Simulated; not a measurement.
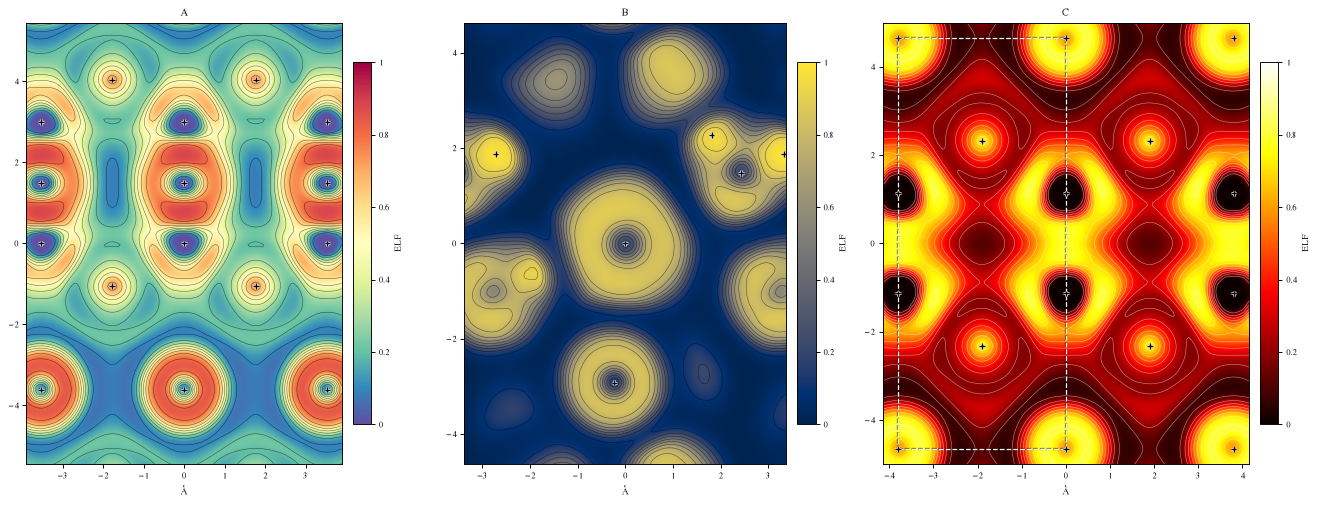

The electron localisation function of 3 systems, each on a plane through atoms (crosses mark nuclei in the plane).

The calculation used DFT PBEsol, scalar-relativistic, plane waves, PAW.

System 1: GdNi$_{2}$B$_{2}$C, the (010) plane of the conventional cell. Space group I4/mmm; a structure from a database of computed crystals, not necessarily the ambient phase; spin-polarised.

```xyz
12
Lattice="3.5411 0.0000 0.0000 0.0000 3.5411 0.0000 0.0000 0.0000 10.2039" Properties=species:S:1:pos:R:3 pbc="T T T"
B     0.0000    0.0000    3.6076
B     1.7705    1.7705    8.7096
B     0.0000    0.0000    6.5963
B     1.7705    1.7705    1.4944
C     0.0000    0.0000    5.1020
C     1.7705    1.7705    0.0000
Gd    0.0000    0.0000    0.0000
Gd    1.7705    1.7705    5.1020
Ni    0.0000    1.7705    2.5510
Ni    1.7705    0.0000    7.6529
Ni    1.7705    0.0000    2.5510
Ni    0.0000    1.7705    7.6529
```

System 2: YbNi$_{2}$P$_{2}$, the (010) plane of the conventional cell. Space group I4/mmm; a generated structure, not necessarily the stable one; computed without spin polarisation; no Hubbard U on the f states and no spin–orbit coupling.

```yaml
crystal:
  lattice:
    - [3.79853, 0.00000, 0.00000]
    - [0.00000, 3.79853, 0.00000]
    - [0.00000, 0.00000, 9.30015]
  atoms:
    - { symbol: Yb, position: [0.00000, 0.00000, 0.00000] }
    - { symbol: Yb, position: [0.50000, 0.50000, 0.50000] }
    - { symbol: Ni, position: [0.00000, 0.50000, 0.25000] }
    - { symbol: Ni, position: [0.50000, 0.00000, 0.75000] }
    - { symbol: Ni, position: [0.50000, 0.00000, 0.25000] }
    - { symbol: Ni, position: [0.00000, 0.50000, 0.75000] }
    - { symbol: P, position: [0.00000, 0.00000, 0.37826] }
    - { symbol: P, position: [0.50000, 0.50000, 0.87826] }
    - { symbol: P, position: [0.00000, 0.00000, 0.62174] }
    - { symbol: P, position: [0.50000, 0.50000, 0.12174] }
```

System 3: GdH$_{2}$ClO$_{2}$ (amorphous cell), the (11̄0) plane of the calculation cell. Not relaxed (largest force component 0.3 eV/Å); spin-polarised.

```
Cl Gd H O
1.0
     6.05747    0.00000    0.00000
     0.00000    6.05747    0.00000
     0.00000    0.00000    6.05747
Cl Gd H O
3 3 6 6
Direct
  0.16431 0.64136 0.20805
  0.66185 0.61602 0.48276
  0.91249 0.16057 0.24094
  0.88478 0.37412 0.83541
  0.33135 0.26484 0.44530
  0.42525 0.78026 0.85144
  0.88581 0.83030 0.03340
  0.94933 0.85982 0.78183
  0.62016 0.50721 0.16130
  0.71232 0.05759 0.55505
  0.11468 0.86690 0.50773
  0.47086 0.18157 0.03357
  0.62238 0.12817 0.67086
  0.83886 0.78401 0.88382
  0.15529 0.96074 0.63490
  0.40587 0.04720 0.10108
  0.20033 0.46132 0.70548
  0.57005 0.46195 0.01383
```

Q: Match each panel to its system.

A: Panel A is system 1, GdNi$_{2}$B$_{2}$C: the plane holds B, C, Gd and Ni. B–C (1.49 Å): the ELF peaks at about 0.90 between the atoms. Panel B is system 3, GdH$_{2}$ClO$_{2}$: the plane holds Cl, Gd, H and O. O–H (0.99 Å): the ELF climbs to about 1 towards the hydrogen, as it does in any bond to H (an ordinary covalent bond to hydrogen). Panel C is system 2, YbNi$_{2}$P$_{2}$: the plane holds Yb, Ni and P. Ni–P (2.24 Å): the ELF peaks at about 0.80 in the valence shell of P, 0.8 Å from its nucleus, and is about 0.45 at the midpoint.

Wall times: PBEsol single point (18 atoms), 28 s on 8 threads of Arm Neoverse V2; PBEsol cell relaxation (2 runs, 5 to 6 atoms), 50 to 81 s each on 8 threads of Arm Neoverse V1. Launch command: `dft run input.yaml --threads 8 --pin off --max-ram 14336MiB --backend cpu --events-out ev --progress --plain --runs-dir out`. The times give a sense of scale, and aren't a controlled comparison. The hosts were shared, and the program was a development build.
